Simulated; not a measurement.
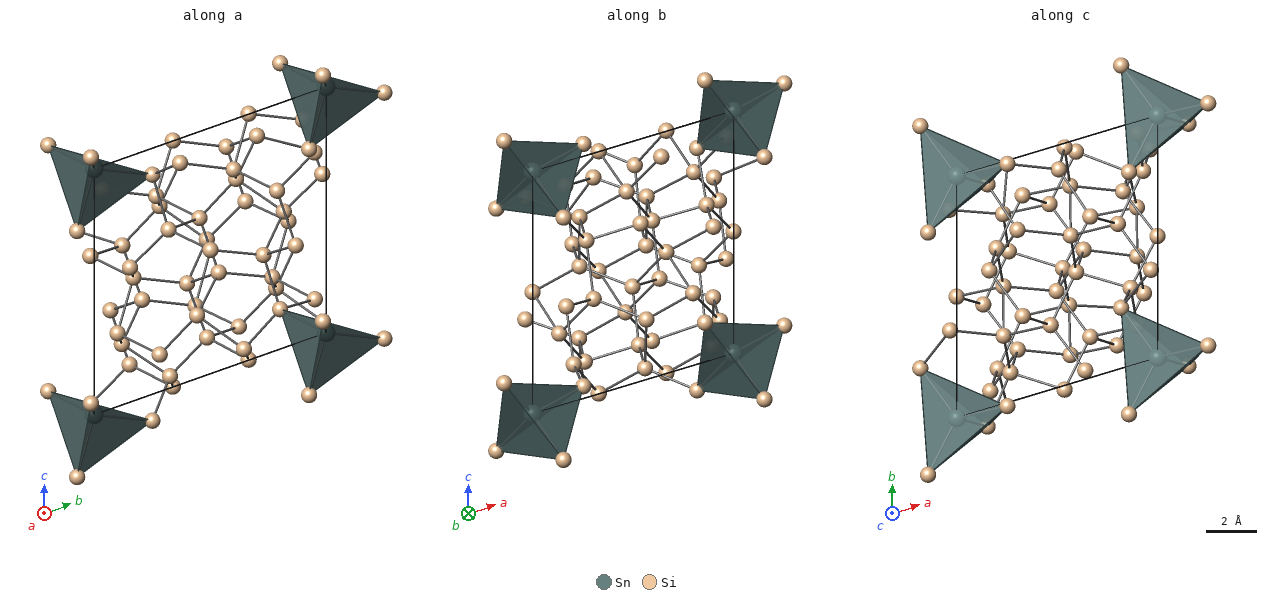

The crystal in a polyhedral representation, seen along the a axis, along the b axis and along the c axis. The parallelepiped is the cell (the run's own, in a reduced setting). A few atoms beyond the faces are included.

Size of the cell: a = 9.385 Å, b = 11.005 Å, c = 11.005 Å, α = 62.96°, β = 64.76°, γ = 64.76°.

The composition is Si$_{47}$Sn.

> What are the neighbours of Sn?

Each Sn has four Si in a distorted tetrahedral arrangement at about 2.6 Å.

> In how many dimensions do the bonds extend?

The bonds build a three-dimensional framework.

> Which coordination polyhedra are shown, and how do they join?

The polyhedra are SnSi4 tetrahedra; they share no atoms with one another.

Its origin is a structure as deposited in the Crystallography Open Database, repeated into a supercell with a point defect put in. The atoms were relaxed in a fixed cell with DFT, PBE, plane-wave PAW, scalar-relativistic.

The run behind this (48 atoms in its input) took 8.7 min on one thread of Intel Xeon Platinum 8259CL (Skylake/Cascade Lake). Command: `dft run input.yaml --threads 1 --pin off --max-ram 3072MiB --backend cpu --events-out ev --progress --plain --runs-dir out`. The host was shared, and the program was a development build.
